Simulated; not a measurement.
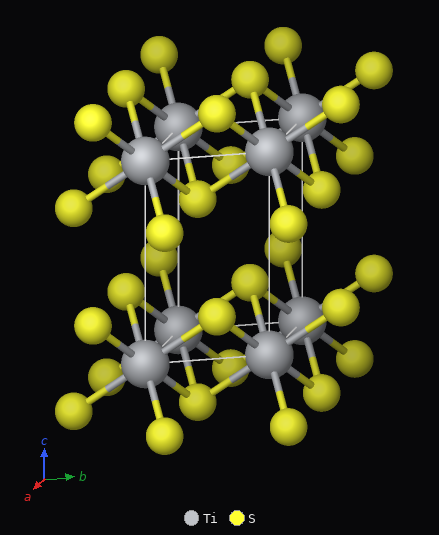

View slightly off an axis, drawn as a ball-and-stick model. The lines enclose the conventional unit cell; boundary atoms appear with their images. A few atoms beyond the faces are included. Cell: a = 3.36 Å, b = 3.36 Å, c = 5.52 Å, α = 90.00°, β = 90.00°, γ = 120.00°.

Its origin is a structure as deposited in the Crystallography Open Database. Earlier steps of the study may have refined or changed the cell and positions. The program was used for an electronic-structure calculation on it.

> Explain the picture.

Chemical formula TiS2. It takes space group P-3m1 (No. 164) on a primitive hexagonal lattice. The arrangement is known as cadmium iodide (CdI₂, 1T) type. With Z = 1, the cell contains 1 Ti, 2 S. The neighbours of Ti are six S in an octahedral arrangement at about 2.4 Å. Around each S lie three Ti in a trigonal pyramidal arrangement at about 2.4 Å. Some metal-metal contacts may not be counted. The contacts within bonding distance build TiS2 layers parallel to (001).

Computational set-up: DFT LDA, scalar-relativistic, plane waves, PAW, 420 eV cutoff, 12×12×8 k-mesh, Gaussian smearing of 0.1 eV, no spin polarisation.

> What is the band gap, if any?

No gap: in this calculation bands cross the Fermi level.

> What net charge does each kind of atom have (Bader)?

Ti +1.63 e; S -0.82 e.

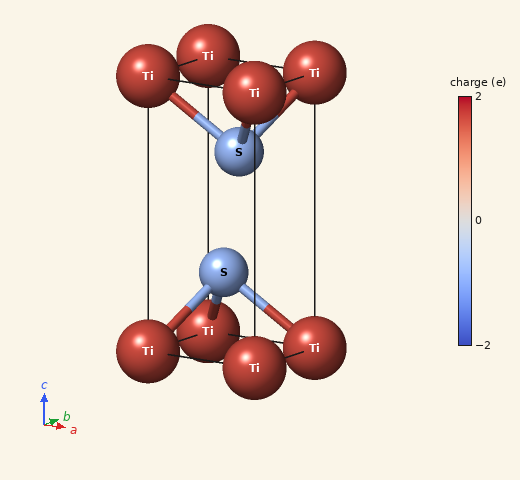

The atoms coloured by those charges. The run's cell of 3 atoms is drawn.

> Is the geometry at rest?

No. The largest force is 0.29 eV/Å, on S. The pressure is -3.6 GPa, so the cell would contract.

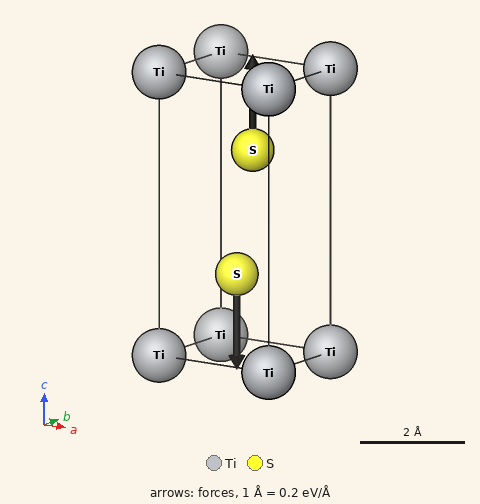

The forces as arrows. The run's cell of 3 atoms is drawn.

Cost: the LDA single point behind this (3 atoms in its input) took 42 s of wall time on one thread of Arm Neoverse V1, with a peak memory of 0.47 GiB. The command was `dft run input.yaml --threads 1 --pin off --max-ram 2560MiB --backend cpu --events-out ev --progress --plain --runs-dir out`. The host was shared, so the time is rough. The program was a development build.
